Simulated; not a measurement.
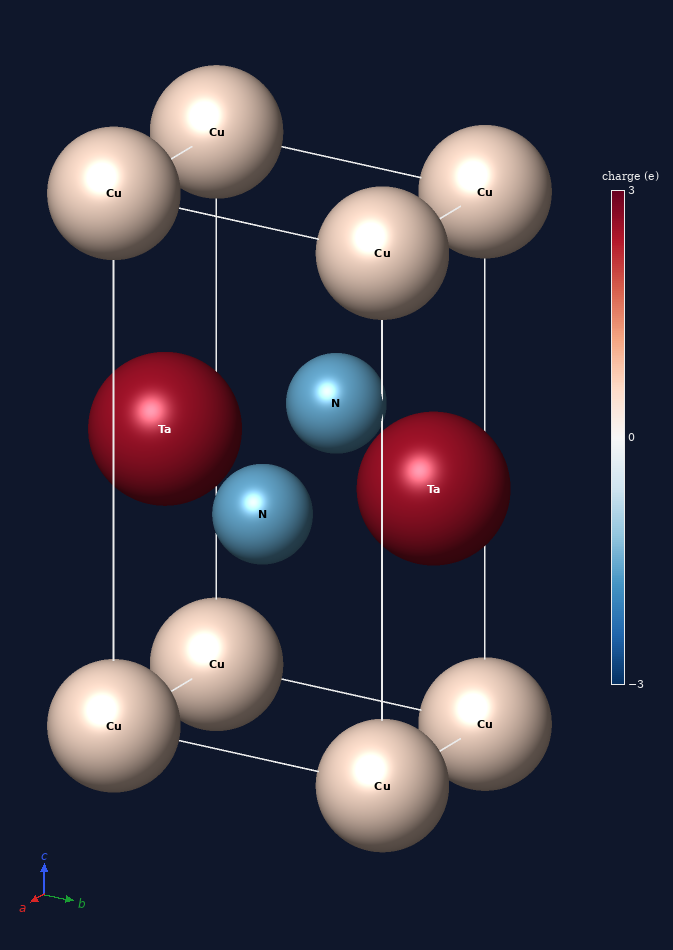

Spheres-only drawing of the structure, looking slightly off an axis. The simulation cell is outlined; an atom on or near a face, edge or corner is repeated at each equivalent position. The atoms of this TaCuN$_{2}$ cell are coloured by their Bader charge.

Level of theory and settings: DFT, PAW plane waves, PBE, spin-orbit, wavefunction cutoff 420 eV, a 7×7×7 k-point grid, Fermi-Dirac smearing of 0.1 eV, no moments seeded, so the run stays non-magnetic, spinor wavefunctions.

**Give the charges by element.**

Most positive: Ta; most negative: N. Charges: about Ta +2.5 e; Cu +0.5 e; N -1.5 e.

The cell started as a measured structure from the Crystallography Open Database, scaled to 101.5 % of the listed volume. The atoms were relaxed in a fixed cell with DFT, PAW plane waves, PBE, spin-orbit.

Timing: the run behind this (4 atoms in its input) needed 17 min of wall time on 2 threads of Arm Neoverse V1. The host was shared with other jobs. The program was a development build.
